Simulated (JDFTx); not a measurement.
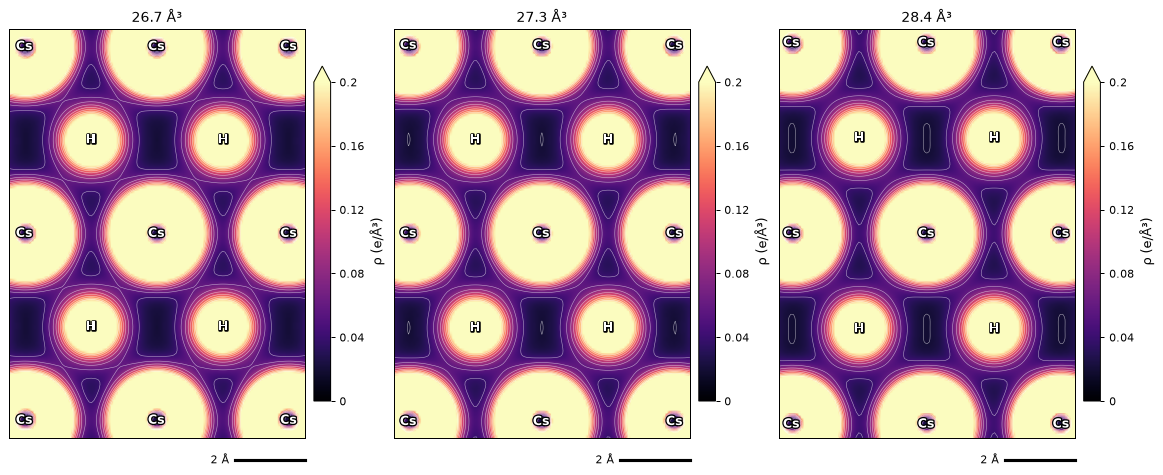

CsH. The valence pseudo-density of cells scaled evenly to different volumes (given per atom above each panel), on the (011) plane of each (indices in the axes of the cell below), at one length scale and on one colour scale.

A structure from a database of computed crystals, not necessarily the ambient phase.

Computed with Kohn-Sham DFT of a periodic cell, PBE, PseudoDojo-SR-PBE-0.5-standard in JDFTx 1.7.0 (patched build).

The density is the valence pseudo-density of a pseudopotential calculation; it isn't the true density close to the nuclei.

The largest cell:

```
Cs H
1.0
     3.86866    0.00000    0.00000
     0.00000    3.86866    0.00000
     0.00000    0.00000    3.86866
Cs H
1 1
Direct
  0.00000 0.00000 0.00000
  0.50000 0.50000 0.50000
```

| volume (Å³/atom) | Cs–H contact in the plane (Å) | ρ at its midpoint (e/Å³) | pressure (GPa) | gap on the mesh (eV) | 
| --- | --- | --- | --- | --- |
| 26.72 | 3.262 | 0.084 | 0.9 | 3.19 | 
| 27.28 | 3.285 | 0.081 | 0.6 | 3.13 | 
| 27.84 | 3.307 | ? | ? | ? | 
| 28.39 | 3.329 | 0.074 | 0.1 | 3.02 | 
| 28.95 | 3.350 | 0.071 | −0.2 | 2.97 | 

### What values belong in the row with question marks?

Over the known rows ln ρ falls by 1.94 per Å of Cs–H distance (a least-squares line), which gives 0.077 e/Å³ at 3.307 Å; the calculation gives 0.077 e/Å³. For the pressure, a straight line in volume between the neighbouring rows gives 0.3 GPa; the calculation gives 0.3. For the gap on the mesh, a straight line in volume between the neighbouring rows gives 3.07 eV; the calculation gives 3.07.

Time and hardware: 5 timed runs behind this (PBE equation of state; inputs of 2 atoms) took 68 to 74 s of wall time each (median 72 s), on one thread of Arm Neoverse N1. Launch command: `jdftx -c 1 -i CsH.in -o CsH.out`. The hosts were shared, so the times are rough.
